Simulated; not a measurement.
Consider SiRu.

```cif
data_structure
_symmetry_space_group_name_H-M 'P 1'
_symmetry_Int_Tables_number 1
_cell_length_a 2.9161
_cell_length_b 2.9161
_cell_length_c 2.9161
_cell_angle_alpha 90.000
_cell_angle_beta 90.000
_cell_angle_gamma 90.000
_cell_volume 24.80
loop_
_atom_site_label
_atom_site_type_symbol
_atom_site_fract_x
_atom_site_fract_y
_atom_site_fract_z
_atom_site_occupancy
Ru1 Ru 0.00000 0.00000 0.00000 1
Si1 Si 0.50000 0.50000 0.50000 1
```

Space group Pm-3m; a structure from a database of computed crystals, not necessarily the ambient phase; computed pressure about −4 GPa in this cell.

Level of theory: Kohn-Sham DFT of a periodic cell, r2SCANh, spin-orbit coupling, built-in PAW.

Question: What will maps of the valence pseudo-density and electron localisation function show?

Answer: Si–Ru (2.53 Å): the density is about 0.45 e/Å³ at the midpoint; the ELF peaks at about 0.65 in the valence shell of Si, 0.9 Å from its nucleus, and drops to about 0.35 between the two atoms.

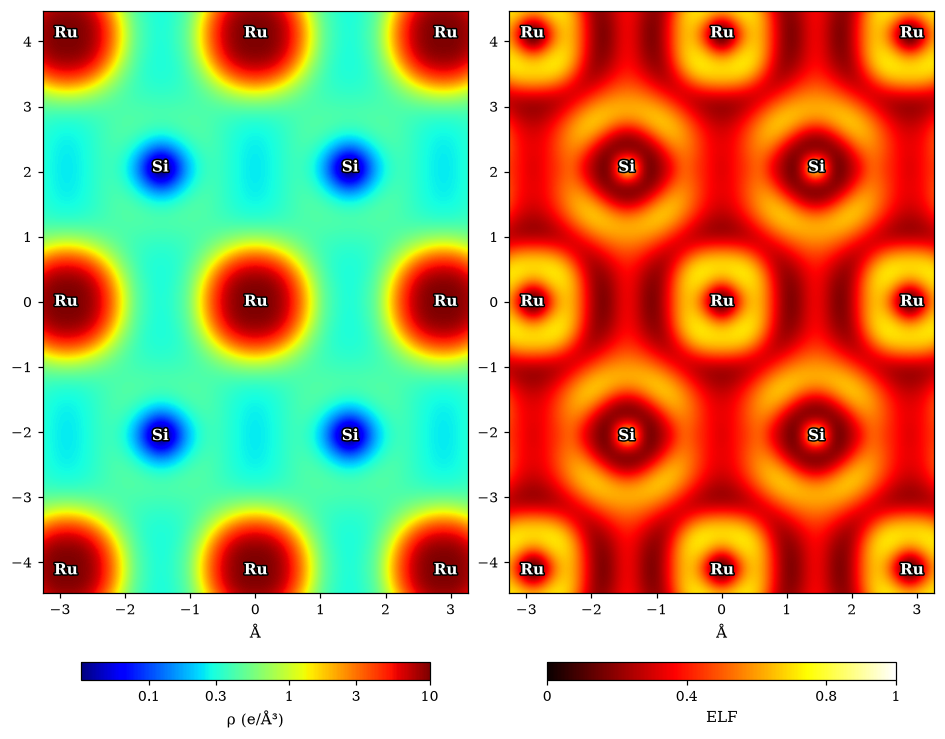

Computed valence pseudo-density and electron localisation function on the (11̄0) plane of the conventional cell, in this order. 

Run time: the run behind this (2 atoms in its input) took 65 s (wall time) on 2 threads of Arm Neoverse V1. The host was shared, so the time is rough. The program was a development build.
